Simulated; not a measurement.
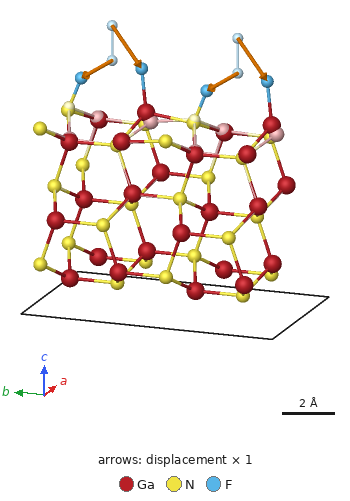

This is a constrained relaxation of a slab of composition Ga6N6F (cut from the P6_3mc phase). The starting structure is drawn faded, the final one solid; orange arrows show the displacements, at their true length.

A ball-and-stick model of the 1 × 2 repeat of the cell, outlined in the plane, without the vacuum (origin shifted), seen from a free direction.

Case: 1 F2 a cell, upright, over a hollow Ga-N-N site. The slab is the (1 0 0) face of GaN with F2 on it. 12 atoms are held fixed.

Method: DFT PBE+D3(BJ), scalar-relativistic, plane waves, PAW.

Input
```yaml
crystal:
  lattice:
    - [6.3931260411, 0.0, 0.0]
    - [0.0, 5.20857103, 0.0]
    - [0.0, 0.0, 25.8744778214]
  atoms:
    - { symbol: Ga, position: [0.5, 0.0008110332, 0.3091849835] }
    - { symbol: Ga, position: [0.0, 0.0008110332, 0.3091849835] }
    - { symbol: "N", position: [0.5, 0.6241889668, 0.3091849835] }
    - { symbol: "N", position: [0.0, 0.6241889668, 0.3091849835] }
    - { symbol: Ga, position: [0.75, 0.5008110332, 0.3448482447] }
    - { symbol: Ga, position: [0.25, 0.5008110332, 0.3448482447] }
    - { symbol: "N", position: [0.75, 0.1241889668, 0.3448482447] }
    - { symbol: "N", position: [0.25, 0.1241889668, 0.3448482447] }
    - { symbol: Ga, position: [0.75, 0.0008110332, 0.4161747671] }
    - { symbol: Ga, position: [0.25, 0.0008110332, 0.4161747671] }
    - { symbol: "N", position: [0.75, 0.6241889668, 0.4161747671] }
    - { symbol: "N", position: [0.25, 0.6241889668, 0.4161747671] }
    - { symbol: Ga, position: [0.0, 0.4985576276, 0.4497612634] }
    - { symbol: Ga, position: [0.5, 0.4985576276, 0.4497612634] }
    - { symbol: "N", position: [0.0, 0.1230416541, 0.4508511208] }
    - { symbol: "N", position: [0.5, 0.1230416541, 0.4508511208] }
    - { symbol: Ga, position: [0.0, 0.0043178432, 0.5264085526] }
    - { symbol: Ga, position: [0.5, 0.0043178432, 0.5264085526] }
    - { symbol: "N", position: [0.0, 0.6288801688, 0.523913045] }
    - { symbol: "N", position: [0.5, 0.6288801688, 0.523913045] }
    - { symbol: Ga, position: [0.25, 0.4696438624, 0.5481439227] }
    - { symbol: Ga, position: [0.75, 0.4696438624, 0.5481439227] }
    - { symbol: "N", position: [0.25, 0.1227596428, 0.5579883087] }
    - { symbol: "N", position: [0.75, 0.1227596428, 0.5579883087] }
    - { symbol: F, position: [0.1666666667, 0.7404278914, 0.6437871417] }
    - { symbol: F, position: [0.1666666667, 0.7404278914, 0.6984781004] }
basis:
  ecutwfc: 420
kpoints:
  mp_grid: { grid: [3, 3, 1] }
hamiltonian:
  xc: pbe
  dispersion: d3bj
scf:
  occupations: { method: gaussian, width: 0.05 }
output:
  forces: true
  eigenvalues: true
relax:
  adjacent_minimum: "off"
  f_tol: 0.04
  max_steps: 100
  constraints: [{ sites: [0, 1, 2, 3, 4, 5, 6, 7, 8, 9, 10, 11] }]
efield:
  axis: 3
  dipole_correction: true
  ramp_width: 0.04
```

Command:
```bash
dft run input.yaml --threads 4 --pin off --max-ram 10240MiB --backend cpu --events-out ev --progress --plain --runs-dir out
```

Atoms of which element are displaced furthest, and by how much?

Fluorine: up to 2.13 Å, against 0.40 Å for gallium.

What happened in the run?

Over 16 geometry steps the energy falls by 4.456 eV per cell of the calculation. The largest force component left free by the constraints goes from 1.6 to 0.0099 eV/Å. The largest move is that of F26, 2.13 Å at 33° to the normal (−c side). Largest moves by element: F 2.13 Å, Ga 0.40 Å, N 0.14 Å. The cell doesn't change. Among the contacts that change: Ga21–F26 4.172 → 1.767 Å, N23–F25 3.030 → 1.460 Å, F25–F26 1.415 → 2.591 Å, Ga21–N23 1.825 → 1.978 Å. New near contacts form: Ga21–F26 (4.17 → 1.77 Å), N23–F25 (3.03 → 1.46 Å). Near contacts open: F25–F26 (1.42 → 2.59 Å). Bond angles that change, for instance: N19–Ga21–N23 118.5° → 105.2°, Ga13–N19–Ga21 99.5° → 111.3°, Ga17–N23–Ga21 105.2° → 112.8°. The run took 9.9 min on 4 threads of Arm Neoverse V1 (shared host), peak memory 2.5 GiB.

Limits of the set-up: the periodic images lie only 5.2 Å apart, so the values are limited by the cell's size.
